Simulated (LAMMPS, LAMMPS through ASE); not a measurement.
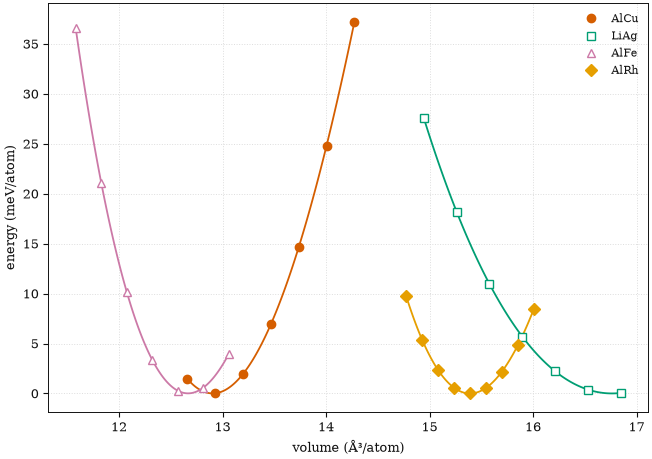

The plot gives the computed energy against volume, with one curve for each compound, for AlCu, AlFe, AlRh and LiAg (all in space group Pm-3m (No. 221)).

How it was computed, with LAMMPS 22 Jul 2025 update 4: interatomic potential or force field; energies at scaled volumes of the given cell, shape and fractions fixed unless a setting frees them, counted from the fit's minimum, third-order Birch-Murnaghan fit.

method MEAM; potentials library.meam.

Order the curves by fitted equilibrium volume, smallest first.

Answer. AlFe 12.667, AlCu 12.905, AlRh 15.391, LiAg 16.763 Å³/atom.

Order the curves by fitted bulk modulus, smallest first.

Answer. LiAg 37.5, AlCu 97.4, AlFe 108.7, AlRh 117.6 GPa.

Caveats: cross terms by mixing rule; the method fails on this cell (AlRh).

Run times: 4 timed runs behind this took 0.09 to 0.68 s of wall time each, on one thread of various Arm Neoverse processors. The hosts were shared with other jobs, which can slow a run.
